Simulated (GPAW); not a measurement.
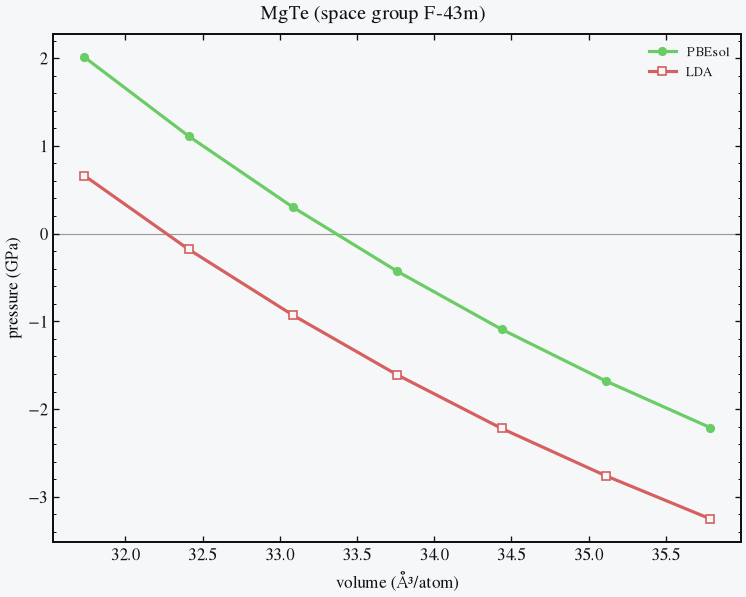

Figure. Pressure against volume, with one curve for each functional, for MgTe (space group F-43m).

Settings that differ: PBEsol: potentials PAW-data-sets-made-by gpaw-setup-for-the-functional; LDA: potentials GPAW-PAW-data-sets-(gpaw-data-1.2.1).

The fitted equilibrium volumes, smallest first, are LDA 32.261, PBEsol 33.358 Å³/atom. The fitted bulk moduli, smallest first, are PBEsol 36.4, LDA 38.9 GPa. For PBEsol, the pressure falls from 2.01 GPa at volume 31.74 Å³/atom to −2.21 GPa at 35.79 Å³/atom, and changes sign near 33.36 Å³/atom. For LDA, the pressure falls from 0.66 GPa at volume 31.74 Å³/atom to −3.25 GPa at 35.79 Å³/atom, and changes sign near 32.27 Å³/atom.

Method: PAW DFT in plane waves, on a grid or in atomic orbitals, no spin polarisation; energies at scaled volumes of the given cell, shape and fractions fixed, counted from the fit's minimum, third-order Birch-Murnaghan fit (GPAW 26.7.0). All runs: no spin polarisation.

k mesh 7×7×7; occupations Fermi–Dirac; smearing width 0.05 eV; wave cutoff 800 eV.

Wall times with 2 atoms in the input: LDA equation of state, 43 s; PBEsol equation of state, 48 s. They ran on one thread of AMD EPYC 9R45 (Zen 5). This isn't a like-for-like benchmark. The hosts were shared, so the times are rough.
